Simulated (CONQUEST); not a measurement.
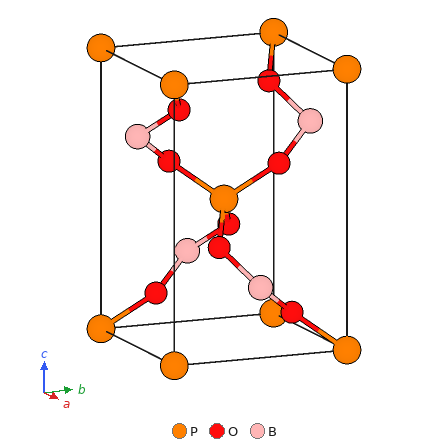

System: BPO₄, space group I-4 (No. 82). The picture shows the conventional cell.

The given structure:
```xyz
12
Lattice="4.3320 0.0000 0.0000 0.0000 4.3320 0.0000 0.0000 0.0000 6.6400" Properties=species:S:1:pos:R:3 pbc="T T T"
P     0.0000    0.0000    0.0000
P     2.1660    2.1660    3.3200
O     1.0397    2.7638    2.4502
O     3.2057    0.5978    5.7702
O     1.5682    1.0397    4.1898
O     3.7342    3.2057    0.8698
O     1.1263    3.7342    5.7702
O     3.2923    1.5682    2.4502
O     0.5978    1.1263    0.8698
O     2.7638    3.2923    4.1898
B     0.0000    2.1660    1.6600
B     2.1660    0.0000    4.9800
```

Method: DFT in numerical atomic orbitals with pseudopotentials, no spin polarisation; energies at scaled volumes of the given cell, shape and fractions fixed, counted from the fit's minimum, third-order Birch-Murnaghan fit (CONQUEST 1.3). Level: PBEsol.

- k mesh: 6×6×4
- occupations: Fermi–Dirac
- smearing width: 0.05 eV
- potentials: PseudoDojo NC PBEsol
- program settings: basis DZP, grid points 48,48,72

Describe the result: the energy against volume. The volume takes the values 9.76, 9.97, 10.18, 10.38, 10.59, 10.80, 11.01 Å³/atom.

A third-order Birch–Murnaghan fit gives V0 = 10.69 Å³/atom, B0 = 202 GPa and B′ = 4.2. The energy is 59.39 meV/atom at volume 9.76 Å³/atom and 5.72 meV/atom at 11.01 Å³/atom; the lowest computed point is at volume 10.59 Å³/atom (0.56 meV/atom), and no other minimum shows.

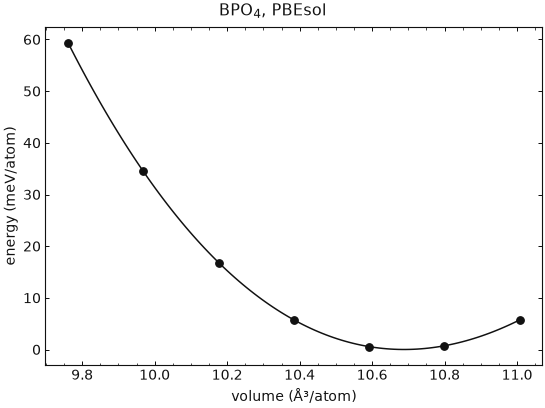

Note: shape and atomic fractions are frozen while scaling, which makes layered, chain and framework solids too stiff.

Cost: the PBEsol equation of state behind this took 23 min on one thread of Intel Xeon Platinum 8259CL (Skylake/Cascade Lake). The host was shared with other jobs.
